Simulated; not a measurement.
# Single-point calculation, with input and output: ZrO2 (part 1 of 2)

The run: single-point calculation of ZrO2 (48 atoms in the cell). Method and program: DFT PBE, scalar-relativistic, plane waves, PAW, no spin polarisation.

The structure derives from an entry of the Crystallography Open Database.

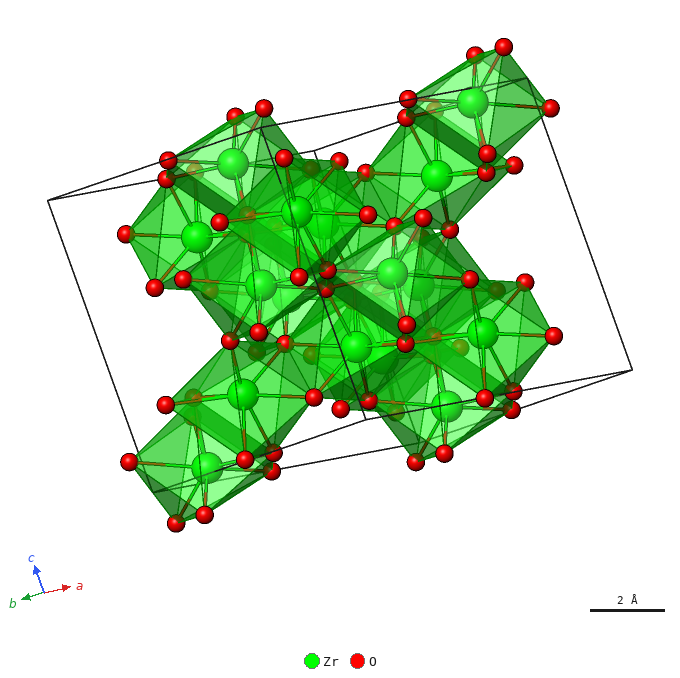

**Figure 1.** The structure (polyhedral view of the cell of the calculation, seen at an oblique angle; polyhedra are completed across the faces of the cell). An atom can appear more than once, as a periodic image.

The input
```yaml
crystal:
  lattice:
    - [4.300938, -5.2023, 5.255159]
    - [-4.300938, -5.2023, -5.255159]
    - [5.996462, 5.2023, -5.255159]
  atoms:
    - { symbol: Zr, position: [0.11825, 0.87565, 0.0336] }
    - { symbol: Zr, position: [0.11825, 0.37565, 0.5336] }
    - { symbol: Zr, position: [0.61825, 0.37565, 0.0336] }
    - { symbol: Zr, position: [0.61825, 0.87565, 0.5336] }
    - { symbol: Zr, position: [0.59205, 0.58465, 0.7164] }
    - { symbol: Zr, position: [0.59205, 0.08465, 0.2164] }
    - { symbol: Zr, position: [0.09205, 0.08465, 0.7164] }
    - { symbol: Zr, position: [0.09205, 0.58465, 0.2164] }
    - { symbol: Zr, position: [0.38175, 0.12435, 0.4664] }
    - { symbol: Zr, position: [0.38175, 0.62435, 0.9664] }
    - { symbol: Zr, position: [0.88175, 0.62435, 0.4664] }
    - { symbol: Zr, position: [0.88175, 0.12435, 0.9664] }
    - { symbol: Zr, position: [0.90795, 0.41535, 0.7836] }
    - { symbol: Zr, position: [0.90795, 0.91535, 0.2836] }
    - { symbol: Zr, position: [0.40795, 0.91535, 0.7836] }
    - { symbol: Zr, position: [0.40795, 0.41535, 0.2836] }
    - { symbol: O, position: [0.34655, 0.88245, 0.9849] }
    - { symbol: O, position: [0.34655, 0.38245, 0.4849] }
    - { symbol: O, position: [0.84655, 0.38245, 0.9849] }
    - { symbol: O, position: [0.84655, 0.88245, 0.4849] }
    - { symbol: O, position: [0.14755, 0.86165, 0.2651] }
    - { symbol: O, position: [0.14755, 0.36165, 0.7651] }
    - { symbol: O, position: [0.64755, 0.36165, 0.2651] }
    - { symbol: O, position: [0.64755, 0.86165, 0.7651] }
    - { symbol: O, position: [0.15345, 0.11755, 0.5151] }
    - { symbol: O, position: [0.15345, 0.61755, 0.0151] }
    - { symbol: O, position: [0.65345, 0.61755, 0.5151] }
    - { symbol: O, position: [0.65345, 0.11755, 0.0151] }
    - { symbol: O, position: [0.35245, 0.13835, 0.2349] }
    - { symbol: O, position: [0.35245, 0.63835, 0.7349] }
    - { symbol: O, position: [0.85245, 0.63835, 0.2349] }
    - { symbol: O, position: [0.85245, 0.13835, 0.7349] }
    - { symbol: O, position: [0.86895, 0.6611, 0.86155] }
    - { symbol: O, position: [0.86895, 0.1611, 0.36155] }
    - { symbol: O, position: [0.36895, 0.1611, 0.86155] }
    - { symbol: O, position: [0.36895, 0.6611, 0.36155] }
    - { symbol: O, position: [0.54955, 0.5074, 0.88845] }
    - { symbol: O, position: [0.54955, 0.0074, 0.38845] }
    - { symbol: O, position: [0.04955, 0.0074, 0.88845] }
    - { symbol: O, position: [0.04955, 0.5074, 0.38845] }
    - { symbol: O, position: [0.63105, 0.3389, 0.63845] }
    - { symbol: O, position: [0.63105, 0.8389, 0.13845] }
    - { symbol: O, position: [0.13105, 0.8389, 0.63845] }
    - { symbol: O, position: [0.13105, 0.3389, 0.13845] }
    - { symbol: O, position: [0.95045, 0.4926, 0.61155] }
    - { symbol: O, position: [0.95045, 0.9926, 0.11155] }
    - { symbol: O, position: [0.45045, 0.9926, 0.61155] }
    - { symbol: O, position: [0.45045, 0.4926, 0.11155] }
basis:
  ecutwfc: 420
  fft_grid_basis: typed
kpoints:
  mp_grid: { grid: [2, 2, 2] }
hamiltonian:
  xc: pbe
  pseudopotentials: { kind: paw }
scf:
  occupations: { method: gaussian, width: 0.05 }
output:
  forces: true
  stress: false
  eigenvalues: true
  bader: false
  write_density: true
  volumetric_format: npy
```

Run on 4 threads of Arm Neoverse V1, 24 GiB of memory available, shared host.

Run as:
```bash
dft run input.yaml --threads 4 --pin off --max-ram 10240MiB --backend cpu --events-out ev --progress --plain --runs-dir out
```

Log
```
Engine: dft, aarch64-unknown-linux-gnu
Pseudopotentials: kind: paw
Pseudopotential: Zr, paw, valence charge 12, recommended cutoff 420 eV (normal), Zr.paw
Pseudopotential: O, paw, valence charge 6, recommended cutoff 420 eV (normal), O.paw
Functional definition: PBE
  parameter kappa = 0.804
  parameter beta = 0.06672455060314922
  exchange = pbe_x(kappa = kappa, mu = beta*pi^2/3)
  correlation = pbe_c(beta = beta)
Crystal: 48 atoms, lattice volume = 563.039 Å³
Basis set: ecut = 420 eV, 11017 PW (Γ), exchange–correlation on 120×120×128 points (8 copies of the dense FFT grid, shifted against one another)
Bands: 240, of which v1, the nominal top of the filled ones, is band 192 counted from 1 (191 counted from 0)
Symmetry: 16 space group operations
Space group: P21/c (ITA 14), of the structure as read, at distance tolerance 8.3e-5 Å
k-points: 6 of 8
Non-local potential: Zr, projectors of the file, l = 0: 3, l = 1: 2, l = 2: 2, l = 3: 2
Non-local potential: O, projectors of the file, l = 0: 2, l = 1: 2, l = 2: 1
PAW form: soft (Blöchl's): semilocal exchange-correlation on the pseudo side does not see the compensation charge
PAW one-centre angular grid: Zr, 590 points (default); XC on 64 Gauss nodes
PAW one-centre angular grid: O, 110 points (default); XC on 64 Gauss nodes
Initial density: superposition of atomic densities (neutral atoms: chi_scale 0, normalization atom), corrected by the library's trained network
Initial wavefunctions: pseudopotential atomic-orbital guess
Functional: x = pbe(κ = 0.804, μ = 0.2195149727645171), c = pbe(β = 0.06672455060314922)
SCF iter   1: F=—  HF=-85184.296605 eV  |F-HF|=—  |Δ(HF+E_count)|=         —  Δρ=3.53e-3  dr2=2.31e-2  ethr=1.77e-3  ⟨swp⟩=4.5  Hψ=5350  notcnv=0  defer=71
preconditioner: auto → Resta (q_TF=auto, 2.560 Å⁻¹)  ε∞=4.1  [insulator: Δε(μ)=3.680 eV  Ē_g=16.705 eV  σ=0.050 eV  W_gap=1.00  n_scr=160 (ndim 8)  ℏωp=29.4 eV  f_vac=0.028  D(μ)=0.00/eV (n_scr^D=0)  ε∞_Penn≈4.1]
SCF iter   2: F=—  HF=-85184.298692 eV  |F-HF|=—  |Δ(HF+E_count)|=   2.09e-3  Δρ=1.83e-3  dr2=4.70e-3  ethr=6.02e-6  ⟨swp⟩=2.0  Hψ=2806  notcnv=0  defer=71
SCF iter   3: F=—  HF=-85184.302525 eV  |F-HF|=—  |Δ(HF+E_count)|=   3.83e-3  Δρ=7.39e-4  dr2=1.27e-3  ethr=1.22e-6  ⟨swp⟩=2.0  Hψ=1879  notcnv=0
automatic band count: iteration 3 solves 222 bands in place of 240: the levels show a gap, and the empty bands left out lie too high to hold charge; the band table lists the bands solved (type scf.n_extra_bands for more)
SCF iter   4: F=—  HF=-85184.303509 eV  |F-HF|=—  |Δ(HF+E_count)|=   9.85e-4  Δρ=9.46e-5  dr2=2.87e-5  ethr=3.30e-7  ⟨swp⟩=2.0  Hψ=1964  notcnv=0
SCF iter   5: F=—  HF=-85184.302864 eV  |F-HF|=—  |Δ(HF+E_count)|=   6.46e-4  Δρ=5.44e-5  dr2=1.30e-5  ethr=7.48e-9  ⟨swp⟩=2.0  Hψ=2253  notcnv=0
SCF iter   6: F=—  HF=-85184.302863 eV  |F-HF|=—  |Δ(HF+E_count)|=   6.00e-7  Δρ=1.52e-5  dr2=1.27e-6  ethr=3.40e-9  ⟨swp⟩=2.0  Hψ=1885  notcnv=0
SCF iter   7: F=-85184.302864 eV  HF=-85184.302864 eV  |F-HF|=1.13e-7  |Δ(HF+E_count)|=   5.52e-7  Δρ=4.09e-6  dr2=9.61e-8  ethr=2.60e-11  ⟨swp⟩=8.3  Hψ=5400  notcnv=0
SCF 1 converged in 7 iterations: F = -85184.302864 eV  dr2 = 9.61e-8
  greatest PAW one-centre occupation: 0.995 electrons in one spin orbital (limit 2), on the Zr atom at site 15 (counted from 0), in its partial waves of l = 0
SCF converged after 7 iterations
Free energy (F): -85184.302864 eV
Harris-Foulkes:  -85184.302864 eV  (|F-HF|=1.13e-7)
Internal energy: -85184.302864 eV  (E = F + TS)
E sigma→0 (E₀):  -85184.302864 eV
Fermi energy:    12.361803 eV
--- Per-component energies (eV) ---
  E_band       = -1450.163257
  E_kinetic    = 11007.165673
  E_local      = -20324.125063  (includes V_loc(G=0)·N_el)
  E_nonlocal   = 2742.885992
  E_hartree    = 6824.367606
  E_xc         = -4989.897419
  E_vxc        = -6122.732695  (∫ρ·V_xc dr)
  E_paw        = -52304.018729  (= ΣΔE_a)
  E_vpaw       = -2402.192757  (= ΣTr[D̂ρ^β])
  E_aug_tail   = 0.079772  (compensation charges beyond the density's cutoff)
  E_ewald      = -28140.760696
  E_smearing   = -0.000000  (= −TS)
  E_closure    = 0.000000  (closes the sum)
  Σ components = -85184.302864   (vs F -85184.302864, Δ=0.00e0)
--- Forces (eV/Å), atoms counted from 1 ---
  atom   1  Zr     0.00208789     0.11191238     0.08308065
  atom   2  Zr     0.00208789     0.11191238     0.08308065
  atom   3  Zr     0.00208789     0.11191238     0.08308065
  atom   4  Zr     0.00208789     0.11191238     0.08308065
  atom   5  Zr    -0.00208789     0.11191238    -0.08308065
  atom   6  Zr    -0.00208789     0.11191238    -0.08308065
  atom   7  Zr    -0.00208789     0.11191238    -0.08308065
  atom   8  Zr    -0.00208789     0.11191238    -0.08308065
  atom   9  Zr    -0.00208789    -0.11191238    -0.08308065
  atom  10  Zr    -0.00208789    -0.11191238    -0.08308065
  atom  11  Zr    -0.00208789    -0.11191238    -0.08308065
  atom  12  Zr    -0.00208789    -0.11191238    -0.08308065
  atom  13  Zr     0.00208789    -0.11191238     0.08308065
  atom  14  Zr     0.00208789    -0.11191238     0.08308065
  atom  15  Zr     0.00208789    -0.11191238     0.08308065
  atom  16  Zr     0.00208789    -0.11191238     0.08308065
  atom  17  O     -0.03214456     0.11168947    -0.03181879
  atom  18  O     -0.03214456     0.11168947    -0.03181879
  atom  19  O     -0.03214456     0.11168947    -0.03181879
  atom  20  O     -0.03214456     0.11168947    -0.03181879
  atom  21  O      0.03214456     0.11168947     0.03181879
  atom  22  O      0.03214456     0.11168947     0.03181879
  atom  23  O      0.03214456     0.11168947     0.03181879
  atom  24  O      0.03214456     0.11168947     0.03181879
  atom  25  O      0.03214456    -0.11168947     0.03181879
  atom  26  O      0.03214456    -0.11168947     0.03181879
  atom  27  O      0.03214456    -0.11168947     0.03181879
  atom  28  O      0.03214456    -0.11168947     0.03181879
  atom  29  O     -0.03214456    -0.11168947    -0.03181879
  atom  30  O     -0.03214456    -0.11168947    -0.03181879
  atom  31  O     -0.03214456    -0.11168947    -0.03181879
  atom  32  O     -0.03214456    -0.11168947    -0.03181879
  atom  33  O     -0.05019190    -0.01205213    -0.07590827
  atom  34  O     -0.05019190    -0.01205213    -0.07590827
  atom  35  O     -0.05019190    -0.01205213    -0.07590827
  atom  36  O     -0.05019190    -0.01205213    -0.07590827
  atom  37  O      0.05019190    -0.01205213     0.07590827
  atom  38  O      0.05019190    -0.01205213     0.07590827
  atom  39  O      0.05019190    -0.01205213     0.07590827
  atom  40  O      0.05019190    -0.01205213     0.07590827
  atom  41  O      0.05019190     0.01205213     0.07590827
  atom  42  O      0.05019190     0.01205213     0.07590827
  atom  43  O      0.05019190     0.01205213     0.07590827
  atom  44  O      0.05019190     0.01205213     0.07590827
  atom  45  O     -0.05019190     0.01205213    -0.07590827
  atom  46  O     -0.05019190     0.01205213    -0.07590827
  atom  47  O     -0.05019190     0.01205213    -0.07590827
  atom  48  O     -0.05019190     0.01205213    -0.07590827
  max |Σ_I F_I| component: 6.94e-17 eV/Å
--- Band table (eV; the first three rows and the last of 6) ---
```

Time and hardware: the run behind this (48 atoms in its input) took 16 s of wall time on 4 threads of Arm Neoverse V1. The machine was shared, so the time is rough. The program was a development build.
